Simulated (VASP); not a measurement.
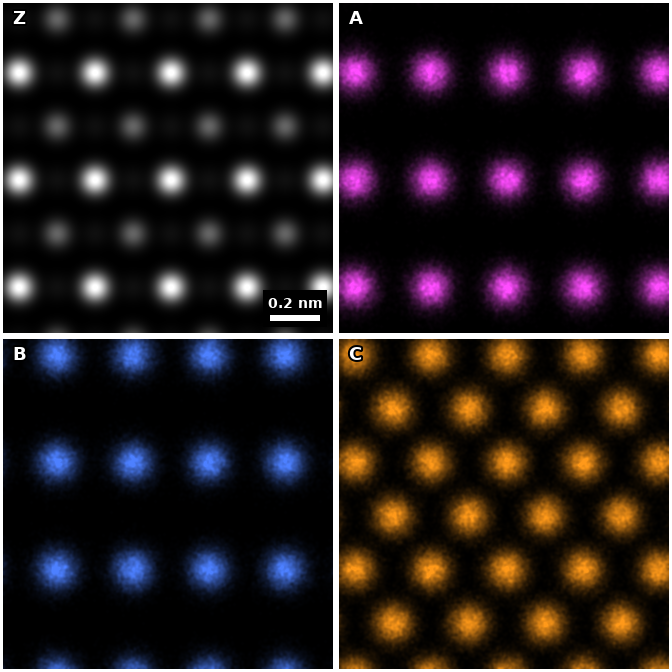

ZrTiN2 (P4/mmm, No. 123) along [100]. Panel Z: Simulation: incoherent imaging, intensity Z^1.6 per atom, probe width 0.94 Å, thin sample. The other panels are simulated element maps (the number of atoms of one element along the beam, blurred by 1.2 Å, with counting noise; each on its own scale, no channelling). Atomic positions: a cell listed in the Materials Project, as set up for an electronic-structure calculation.

```yaml
crystal:
  lattice:
    - [3.15874, 0.00000, 0.00000]
    - [0.00000, 3.15874, 0.00000]
    - [0.00000, 0.00000, 4.45966]
  atoms:
    - { symbol: Zr, position: [0.00000, 0.00000, 0.00000] }
    - { symbol: Ti, position: [0.50000, 0.50000, 0.50000] }
    - { symbol: N, position: [0.50000, 0.50000, 0.00000] }
    - { symbol: N, position: [0.00000, 0.00000, 0.50000] }
```

**Which element does each lettered map show?**

A: Zr, B: Ti, C: N. The projected cell (3.16 × 4.46 Å, 90°) holds 4 columns: 2 of N, 1 of Zr and 1 of Ti. No column is shared by two of the mapped elements.

Time and hardware: the PBE single point behind this (4 atoms in its input) took 2.2 min on one MPI rank of AMD EPYC 7R43 (Zen 3). The command was `mpirun -np 1 vasp_std > vasp.out`. The host was shared with other jobs, which can slow a run.
